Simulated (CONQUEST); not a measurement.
# Run report: Ge, density-of-states run

- system: Ge (8 atoms in the cell)
- method: Kohn-Sham DFT of a periodic cell, LDA-VWN, PseudoDojo NC LDA, no spin polarisation (CONQUEST 1.3)

The structure derives from a Materials Project entry.

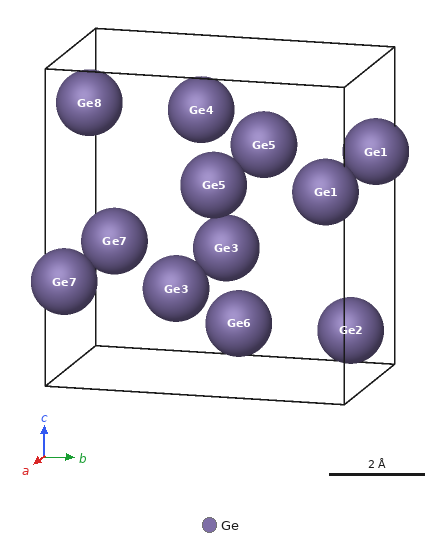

**Figure 1.** The structure (spheres-only view of the cell of the calculation, seen slightly off an axis; atoms are numbered from 1 in the order of the input).

Input:
```
IO.Title Ge
IO.Coordinates coords.dat
IO.FractionalAtomicCoords T
IO.Iprint 2
IO.Iprint_init 1
General.NumberOfSpecies 1
General.PseudopotentialType hamann
General.FunctionalType -1007
General.DifferentFunctional T
AtomMove.TypeOfRun static
AtomMove.FullStress T
Grid.GridCutoff 200
DM.SolutionMethod diagon
Diag.MPMesh T
Diag.GammaCentred T
Diag.MPMeshX 3
Diag.MPMeshY 2
Diag.MPMeshZ 2
Diag.kT 0.00367493
minE.SCTolerance 1e-4
Diag.SmearingType 1
Diag.MPOrder 2
SC.MaxIters 100
IO.AtomChargeOutput T
SC.WaveDependentMetric T
General.PartitionMethod Hilbert
IO.writeDOS T
IO.write_proj_DOS T
%block ChemicalSpeciesLabel
1 72.610 Ge
%endblock
```

Machine: 1 thread of Intel Xeon @ 2.50GHz (Skylake/Cascade Lake), 16 GiB of memory available, shared host.

Launch command:
```bash
Conquest, then PostProcessCQ with the Process lines added to Conquest_input
```

Log:
```
Simulation cell dimensions:     7.5543 a0 x    12.4710 a0 x    13.0845 a0

      Atomic coordinates (a0)
         Atom         X         Y         Z  Species
            1    0.0000   11.6866    8.7230        1
            2    3.7772   11.6866    2.1808        1
            3    0.0000    5.4511    4.3615        1
            4    3.7772    5.4511   10.9038        1
            5    0.0000    7.0200    8.7230        1
            6    3.7772    7.0200    2.1808        1
            7    0.0000    0.7844    4.3615        1
            8    3.7772    0.7844   10.9038        1

         Monkhorst-Pack mesh:   3 x   2 x   2 gamma-centred
        This calculation includes non-local pseudopotentials,
         with a maximum core radius of      7.01066423

    Job title: Ge
    Job to be run: static calculation

    Ground state search:
      Support functions represented with PAO basis
      1:1 PAO to SF mapping
      Non-spin-polarised electrons
      Solving for the K matrix using diagonalisation
      Using order  2 Methfessel-Paxton smearing

    Integration grid size:     60 x   80 x   96

    Integration grid spacing:  0.126 a0 x 0.156 a0 x 0.136 a0

    Number of species:  1
    --------------------------------------------------------
    |   #  mass (au)  Charge (e)  SF Rad (a0)  NSF  Label  |
    --------------------------------------------------------
    |   1     72.610      14.000        7.171   18  Ge     |
    --------------------------------------------------------
          SCF tolerance:                 0.00010000
          SCF iterations:               100

    LibXC version:  6. 2. 2
    Using the LDA functional Slater exchange
    Using the LDA functional Vosko, Wilk & Nusair (VWN5)

           radial cut-off to be used is taken to be max PAO cut-off radius for this species:    7.010664

           greatest ang. mom. for making density from PAOs:  2
    Minimum blocs/proc is     7200. Maximum blocs/proc is     7200
    set_atom_dens: In set_atomic_density, electrons :     112.000000000000
 matrix_size & matrix_size_padH =          144         144

    Screened ion int: energy:    -561.358942283465 Ha

    new_SC_potl: Starting.  Tolerance:  0.10000E-03

    PulayMixSC: Starting Pulay mixing, A_up =  0.500 A_dn =  0.500
    PulayMixSC: Spin non-polarised calculation.
    PulayMixSC: with wave dependent metric, q1 =  0.100
          Harris-Foulkes Energy            :      -713.837367035318834 Ha
          GroundState Energy (kT --> 0)    :      -713.837237889983726 Ha
          Free Energy (E-TS)               :      -713.837194841538690 Ha
          DFT Total Energy                 :      -713.810545829992748 Ha
          Total number of electrons        :       111.999999999996504
    PulayMixSC: Pulay iteration     1 residual:              0.11182E-02
          Harris-Foulkes Energy            :      -713.818631717342100 Ha
          GroundState Energy (kT --> 0)    :      -713.818577520960730 Ha
          Free Energy (E-TS)               :      -713.818559455500235 Ha
          DFT Total Energy                 :      -713.814162842522705 Ha
          Total number of electrons        :       112.000047895725331
    PulayMixSC: Pulay iteration     2 residual:              0.46953E-03
          Harris-Foulkes Energy            :      -713.814804190156906 Ha
          GroundState Energy (kT --> 0)    :      -713.814764743908654 Ha
          Free Energy (E-TS)               :      -713.814751595159237 Ha
          DFT Total Energy                 :      -713.814784038553057 Ha
          Total number of electrons        :       112.000087131904323
    PulayMixSC: Pulay iteration     3 residual:              0.54733E-04
    PulayMixSC: Reached SCF tolerance of  0.54733E-04 after      3 iterations
      | Number of electrons      =       112.000087
      |* band energy as 2Tr[K.H] =       -98.402799934375039 Ha
      |  screened ion-ion energy =      -561.358942283465126 Ha
      |  Ha correction           =         1.821930922654227 Ha
      |  XC correction           =       -55.876964611189372 Ha
      | GS Energy with kT -> 0   =      -713.814764743908654 Ha
      | Free Energy as E-TS      =      -713.814751595159237 Ha
      |* Harris-Foulkes energy   =      -713.814804190156906 Ha
      |* DFT total energy        =      -713.814784038553057 Ha
      |  estimated accuracy      =        -0.000020151603849 Ha
    get_E_and_F: Change in energy during last step of electronic optimisation:  0.38275E-02

    BIBLIOGRAPHY: Please consider citing the following references in the conquest.bib file

    CONQUEST:         Bowler2002pt, Miyazaki2004, Nakata2020
    Basis:            Bowler2019
    DM:               Bowler:2006xr
    Pseudopotentials: Hamann2013, Bowler2019
    XC references from LibXC:
      P. A. M. Dirac.,  Math. Proc. Cambridge Philos. Soc. 26, 376 (1930)

    Warnings written to file Conquest_warnings; please check
```

File coords.dat:
```
    7.5543424030     0.0000000000     0.0000000000
    0.0000000000    12.4710169184     0.0000000000
    0.0000000000     0.0000000000    13.0845048603
8
  0.0000000000   0.9370987500   0.6666666670 1 T T T
  0.5000000000   0.9370987500   0.1666666670 1 T T T
  0.0000000000   0.4370987500   0.3333333330 1 T T T
  0.5000000000   0.4370987500   0.8333333330 1 T T T
  0.0000000000   0.5629012500   0.6666666670 1 T T T
  0.5000000000   0.5629012500   0.1666666670 1 T T T
  0.0000000000   0.0629012500   0.3333333330 1 T T T
  0.5000000000   0.0629012500   0.8333333330 1 T T T
```

File PostProcessCQ.log:
```
CONQUEST charge density conversion and STM image simulation

D. R. Bowler (UCL) and A. Nakata (NIMS)

  Creating projected density of states (pDOS); also generating DOS

  Calculating density of states (DOS)
    Reading k-points from eigenvalues file, not setting from input file
    Fermi level:     -0.16509 Ha   (=    -4.492 eV)
  Reading bands between   -0.100E+13Ha and    0.100E+13Ha
  Bands     1 to   144 were written out by CONQUEST
  DOS lower limit set by user:     -0.61510 Ha
  DOS upper limit set by user:      0.18490 Ha
  Sigma set by user:     0.003000 Ha
  Dividing DOS into   501 bins of width     0.001648 Ha
 iDOS_low is    40.083333321299804
  DOS between      -0.627 Ha and Ef integrates to       31.833 electrons
  DOS between      -0.627 Ha and       0.197 Ha integrates to       70.775 electrons

  Calculating projected density of states (DOS)
    Resolving in l
    Producing pDOS for all atoms in cell
  Opening block file: hilbert_make_blk.dat
  Original run on        1 processors
  Results of integrating pDOS between      -0.627 and       0.197 Ha (electrons per atom).
       Atom       Total        l=0        l=1        l=2
          1       3.979      1.387      2.309      0.283
          2       3.979      1.387      2.309      0.283
          3       3.979      1.387      2.309      0.283
          4       3.979      1.387      2.309      0.283
          5       3.979      1.387      2.309      0.283
          6       3.979      1.387      2.309      0.283
          7       3.979      1.387      2.309      0.283
          8       3.979      1.387      2.309      0.283
  Integrated pDOS:      31.833 electrons
```

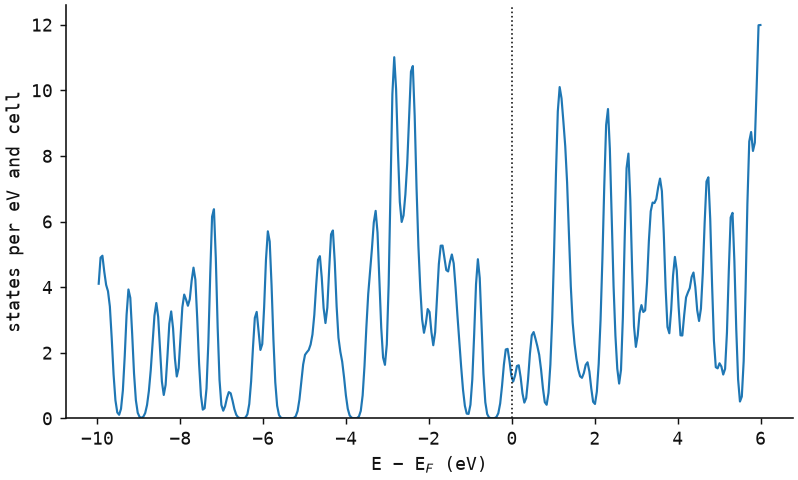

**Figure 2.** Density of states from the levels on the mesh of the run, whose fine structure reflects that mesh, with energies from the Fermi level of the run. At the top of the window the curve may fall because the computed bands end.

Summary:

| quantity | value |
| --- | --- |
| outcome | converged |
| space group (tolerance 0.01 Å) | P6₃/mmc (194) |
| electrons treated | 112 |
| free energy | −19423.8889 eV |
| Fermi energy of the self-consistent step | −4.492 eV |
| gap on the k-point mesh | 0.21 eV |
| wall time | 43 s |
| peak memory | 2.3 GiB |

Remarks:

Settings noted for this run: SC.WaveDependentMetric set to T; minE.SCTolerance set to 1e-4; General.PartitionMethod set to Hilbert. The settings depart from the standard set-up of this series, which can bear on the numbers. Further notes kept with the run: read_and_write: Functional in input file differs to pseudopotential but proceeding: -1007 -1012.
